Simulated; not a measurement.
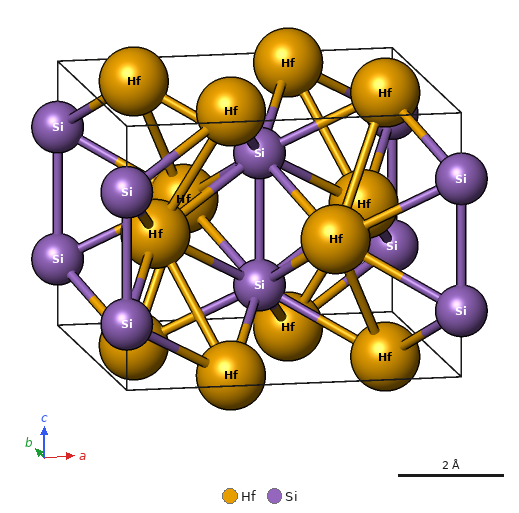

This is solid Hf2Si (set up in I4/mcm). Style: ball-and-stick. Shown: the conventional cell (2 times the calculation's cell), slightly off an axis. Lengths and directions refer to the drawn axes.

These are results of DFT r2SCAN, scalar-relativistic, plane waves, PAW, not measurements. Set-up: plane-wave cutoff 500 eV; k-point mesh 10 × 10 × 10; occupations gaussian; smearing width 0.1 eV; no spin polarisation.

Change: The crystal is put under a hydrostatic pressure of 4 GPa. Cell and atoms are relaxed at that pressure.

Input file:
```yaml
crystal:
  lattice:
    - [-3.2512518367, 3.2512518367, 2.5617961358]
    - [3.2512518367, -3.2512518367, 2.5617961358]
    - [3.2512518367, 3.2512518367, -2.5617961358]
  atoms:
    - { symbol: Hf, position: [0.8434910996, 0.6565089004, 0.5] }
    - { symbol: Hf, position: [0.3434910996, 0.8434910996, 0.1869821992] }
    - { symbol: Hf, position: [0.1565089004, 0.3434910996, 0.5] }
    - { symbol: Hf, position: [0.6565089004, 0.1565089004, 0.8130178008] }
    - { symbol: Si, position: [0.75, 0.75, 0.0] }
    - { symbol: Si, position: [0.25, 0.25, 0.0] }
basis:
  ecutwfc: 500
kpoints:
  mp_grid: { grid: [10, 10, 10] }
hamiltonian:
  xc: r2scan
scf:
  occupations: { method: gaussian, width: 0.1 }
output:
  forces: true
  stress: true
  eigenvalues: true
relax:
  adjacent_minimum: "off"
  f_tol: 0.008
  max_steps: 50
  cell: { stress_tol: 0.08, p_target: 4.0 }
```

Command:
```bash
dft run input.yaml --threads 1 --pin off --max-ram 2560MiB --backend cpu --events-out ev --progress --plain --runs-dir out
```

Question: What does the calculation give for the changed structure?

Answer: The volume changes by −2.6 %, with a = b 6.560 → 6.502 Å (−0.9 %), c 5.168 → 5.125 Å (−0.8 %). No atom moves by more than 0.005 Å relative to the cell. Some distances before and after: Hf–Hf 2.905 → 2.878 Å, Hf–Hf 3.112 → 3.086 Å, Hf–Si 2.793 → 2.769 Å, Si–Si 2.584 → 2.563 Å. The space group stays I4/mcm (No. 140). The energy rises by 5.8 meV per atom. Pressure: 0.0 GPa before, 4.0 GPa after. Both are metals.

Of two of the runs behind this (inputs of 6 atoms), the shorter needed 6.3 min of wall time and the longer 12 min, on one thread of Intel Xeon at 2.5 GHz (Skylake/Cascade Lake) or Intel Xeon at 2.7 GHz. For example: r2SCAN cell relaxation, 12 min. The hosts were shared, so the times are rough. The program was a development build.
